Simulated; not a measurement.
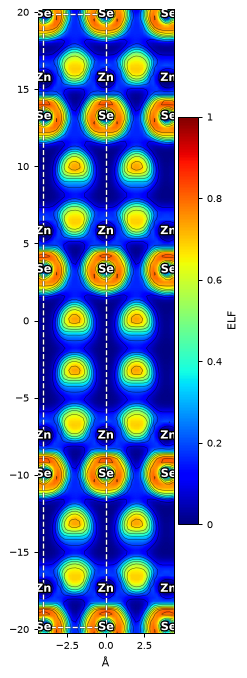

*ZnSe (interface cell). ELF on the (100) plane of the calculation cell.*

Method: DFT PBE, scalar-relativistic, plane waves, PAW.

In a PAW calculation such maps are meaningful between the atoms, not at the nuclei.

Input file:

```
crystal:
  lattice:
    - [4.0530231346, 0.0, 0.0]
    - [-2.0265115673, 3.5100209967, 0.0]
    - [0.0, 0.0, 39.711354382]
  atoms:
    - { symbol: Se, position: [0.6666666667, 0.3333333333, 0.0521666667] }
    - { symbol: Zn, position: [0.3333333333, 0.6666666667, 0.0313333333] }
    - { symbol: Zn, position: [0.6666666667, 0.3333333333, 0.1146666667] }
    - { symbol: Se, position: [0.0, 1.0, 0.1355] }
    - { symbol: Zn, position: [0.0, 1.0, 0.198] }
    - { symbol: Se, position: [0.6666666667, 0.3333333333, 0.3021666667] }
    - { symbol: Se, position: [0.3333333333, 0.6666666667, 0.2188333333] }
    - { symbol: Zn, position: [0.3333333333, 0.6666666667, 0.2813333333] }
    - { symbol: Zn, position: [0.6666666667, 0.3333333333, 0.3646666667] }
    - { symbol: Se, position: [0.0, 1.0, 0.3855] }
    - { symbol: Zn, position: [0.0, 1.0, 0.448] }
    - { symbol: Se, position: [0.3333333333, 0.6666666667, 0.4688333333] }
    - { symbol: Zn, position: [0.6666666667, 0.3333333333, 0.9478333333] }
    - { symbol: Se, position: [0.3333333333, 0.6666666667, 0.9686666667] }
    - { symbol: Se, position: [0.6666666667, 0.3333333333, 0.8853333333] }
    - { symbol: Zn, position: [0.0, 1.0, 0.8645] }
    - { symbol: Se, position: [0.0, 1.0, 0.802] }
    - { symbol: Zn, position: [0.6666666667, 0.3333333333, 0.6978333333] }
    - { symbol: Zn, position: [0.3333333333, 0.6666666667, 0.7811666667] }
    - { symbol: Se, position: [0.3333333333, 0.6666666667, 0.7186666667] }
    - { symbol: Se, position: [0.6666666667, 0.3333333333, 0.6353333333] }
    - { symbol: Zn, position: [0.0, 1.0, 0.6145] }
    - { symbol: Se, position: [0.0, 1.0, 0.552] }
    - { symbol: Zn, position: [0.3333333333, 0.6666666667, 0.5311666667] }
basis:
  ecutwfc: 420
kpoints:
  mp_grid: { grid: [12, 12, 1] }
hamiltonian:
  xc: pbe
scf:
  occupations: { method: gaussian, width: 0.05 }
output:
  forces: true
  stress: true
  eigenvalues: true
  populations: true
  write_density: true
  write_potential: true
  elf: true
  volumetric_format: npy
relax:
  adjacent_minimum: "off"
  f_tol: 0.02
  max_steps: 60
  cell: { fix: [a, b, alpha, beta, gamma], stress_tol: 0.1 }
```

Command:

```sh
dft run input.yaml --threads 2 --pin off --max-ram 5120MiB --backend cpu --events-out ev --progress --plain --runs-dir out
```

The fields are those of the relaxed geometry.

Question: What does the map show?

Answer: Atoms in the plane: Se and Zn. Zn–Se (2.48 Å): the ELF is about 0.60 at the midpoint.

Question: Does the calculation give a band gap?

Answer: It is gapped, with a Kohn–Sham gap of 1.2 eV on the k-point mesh (the band edges may lie off the mesh, which would make the gap smaller).

Cost: a run of the PBE cell relaxation behind this (24 atoms in its input) took 7.1 min on 2 threads of Intel Xeon Platinum 8259CL (Skylake/Cascade Lake), with a peak memory of 2.5 GiB. The host was shared with other jobs. The program was a development build.
